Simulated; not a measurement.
System: rocksalt MgSe, space group Fm-3m (No. 225), 2 atoms in the primitive cell, relaxed with r2SCAN; cubic a = 5.473 Å. Starting point: PBE, built-in PAW set, no spin polarisation, no spin-orbit coupling, 4×4×4 k mesh, 420 eV cutoff, fixed occupations. Many-body step: G0W0 with empty bands 154, screening cutoff 140 eV and frequency treatment contour deformation.

In PBE the smallest gap over these k points is 1.77 eV, with direct gaps of 2.51 eV at Γ, 3.53 eV at X and 4.37 eV at L.

What does G0W0 give?

Answer. Over the k points that were corrected, the smallest gap goes from 1.77 eV in PBE (Γ to X) to 2.91 eV in G0W0 (Γ to X), a change of +1.14 eV (+64 %). Counted from the valence top, the lowest empty level moves by +1.27 eV at Γ, +1.14 eV at X and +1.12 eV at L; over the 6 points that were corrected the shifts run from +1.12 to +1.27 eV: a spread of 0.15 eV on a mean of 1.18 eV, so one scissor shift describes this level well. The top filled level also moves against the valence top, by −0.11 eV at X. Down to 2.3 eV under the top, the filled levels drop by about 0.05 eV more for each eV of depth, so the valence band is stretched by about 5 %.

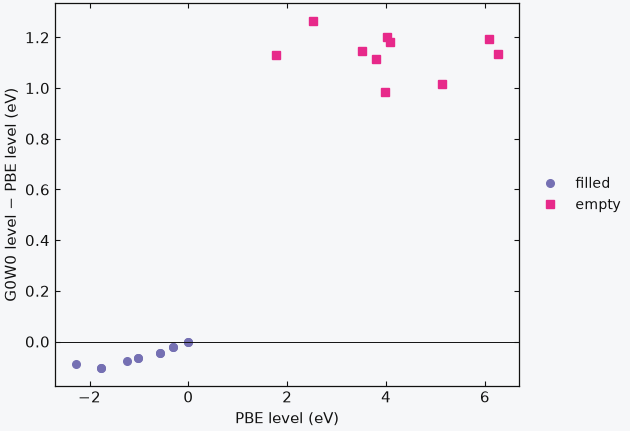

Change of each level from PBE to G0W0 against its PBE energy, both sets counted from their own valence top.

| k point | PBE direct gap (eV) | G0W0 direct gap (eV) |
| --- | --- | --- |
| Γ | 2.51 | 3.78 |
| X | 3.53 | 4.77 |
| L | 4.37 | 5.53 |

The k mesh is coarse (spacing up to 0.50 Å⁻¹), so the values aren't converged. Spin-orbit coupling is left out, which matters for Se. Bands, cutoffs and mesh are finite, so these values aren't at the basis limit.

Timing: the run behind this (2 atoms in its input) took 6.2 s of wall time on 2 threads of Intel Xeon 6975P-C (Granite Rapids), with a peak memory of 0.4 GiB. Launch command: `dft run input.yaml --threads 2 --pin off --max-ram 3686MiB --backend cpu --events-out ev --progress --plain --runs-dir out`. The host was shared, and the program was a development build.
